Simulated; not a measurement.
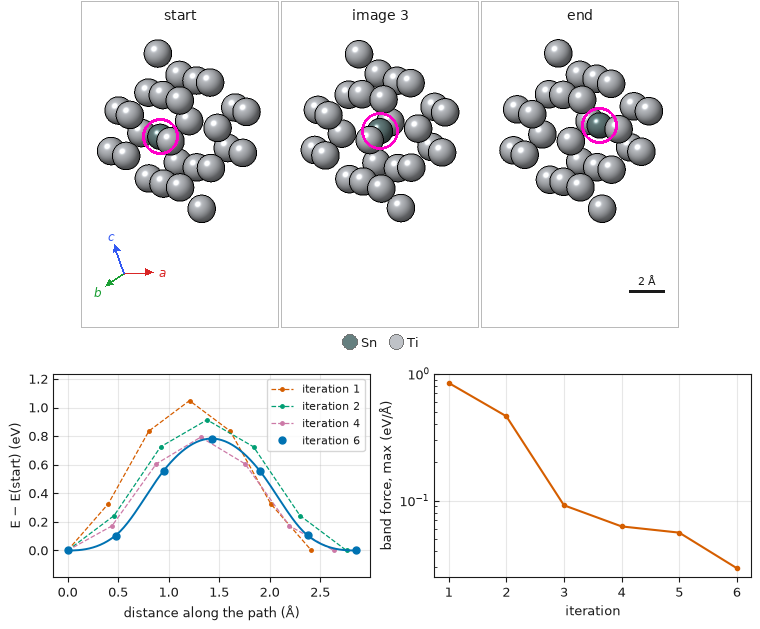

A nudged-elastic-band calculation for a defect cell of composition Ti₁₄Sn (15 atoms in the cell). Images are numbered from 0 (start) to 6 (end). The plot follows the band through its iterations. A spheres-only model of the atoms within 4.8 Å of the middle of the path, seen from a free direction. The moving atom is ringed, with any periodic copies.

Level of theory: DFT PBE, scalar-relativistic, plane waves, PAW.

The input:
```yaml
crystal:
  lattice:
    - [4.112035046, 4.112035046, -4.112035046]
    - [-4.112035046, -4.112035046, -4.112035046]
    - [-4.112035046, 4.112035046, 4.112035046]
  atoms:
    - { symbol: Sn, position: [0.2687383666, 0.7312616334, 0.0] }
    - { symbol: Ti, position: [0.7338554361, 0.2661445639, 0.0] }
    - { symbol: Ti, position: [0.7460048122, 0.7399333145, 0.4859381267] }
    - { symbol: Ti, position: [0.0145231143, 0.7634161505, 0.251990758] }
    - { symbol: Ti, position: [0.227828555, 0.4801013487, 0.2566369324] }
    - { symbol: Ti, position: [0.4885746074, 0.2374676436, 0.251990758] }
    - { symbol: Ti, position: [0.7765355837, 0.0288083773, 0.2566369324] }
    - { symbol: Ti, position: [0.003208493, -0.003208493, 0.0] }
    - { symbol: Ti, position: [0.5198986513, 0.772171445, 0.7433630676] }
    - { symbol: Ti, position: [0.7625323564, 0.5114253926, 0.748009242] }
    - { symbol: Ti, position: [-0.007168281, 0.5023738526, 0.4952055716] }
    - { symbol: Ti, position: [0.2600666855, 0.2539951878, 0.5140618733] }
    - { symbol: Ti, position: [0.4976261474, 0.007168281, 0.5047944284] }
    - { symbol: Ti, position: [-0.0288083773, 0.2234644163, 0.7433630676] }
    - { symbol: Ti, position: [0.2365838495, -0.0145231143, 0.748009242] }
basis:
  ecutwfc: 420
  xc_grid: 2
kpoints:
  mp_grid: { grid: [4, 4, 4], shift: [0.5, 0.5, 0.5] }
hamiltonian:
  xc: pbe
scf:
  occupations: { method: gaussian, width: 0.1 }
output:
  forces: true
neb:
  images: 5
  f_tol: 0.05
  max_iterations: 70
  order_check: false
  final_atoms:
    - { symbol: Sn, position: [0.4812567621, 0.5187432379, 0.0] }
    - { symbol: Ti, position: [0.7467836125, 0.2532163875, 0.0] }
    - { symbol: Ti, position: [0.757165697, 0.7476240419, 0.5047897389] }
    - { symbol: Ti, position: [-0.0125321441, 0.738574373, 0.2519926894] }
    - { symbol: Ti, position: [0.2300966217, 0.4778219067, 0.2566336122] }
    - { symbol: Ti, position: [0.5134183164, 0.2645248335, 0.2519926894] }
    - { symbol: Ti, position: [0.7788117055, 0.0265369904, 0.2566336122] }
    - { symbol: Ti, position: [0.0161547085, -0.0161547085, 0.0] }
    - { symbol: Ti, position: [0.5221780933, 0.7699033783, 0.7433663878] }
    - { symbol: Ti, position: [0.7354751665, 0.4865816836, 0.7480073106] }
    - { symbol: Ti, position: [0.0039910939, 0.5100642279, 0.5140553218] }
    - { symbol: Ti, position: [0.2523759581, 0.242834303, 0.4952102611] }
    - { symbol: Ti, position: [0.4899357721, -0.0039910939, 0.4859446782] }
    - { symbol: Ti, position: [-0.0265369904, 0.2211882945, 0.7433663878] }
    - { symbol: Ti, position: [0.261425627, 0.0125321441, 0.7480073106] }
```

Command:
```bash
dft run input.yaml --threads 4 --pin off --max-ram 10240MiB --backend cpu --events-out ev --progress --plain --runs-dir out
```

Judge this run.

The run is converged, with reservations. The band converged in 6 iterations. The largest component of the band force went from 0.85 to 0.029 eV/Å. The climbing image converged on the top of the path. Its curvatures weren't checked. The first iteration put the highest image at 1.05 eV. The barrier is about 0.78 eV in both directions, with image 3 at the top; the ends have the same energy.

Limits of the set-up: the periodic images lie only 7.1 Å apart, so the values are limited by the cell's size.

The run took 21 min on 4 threads of Arm Neoverse V2, with other jobs on the host, peak memory 4.1 GiB.
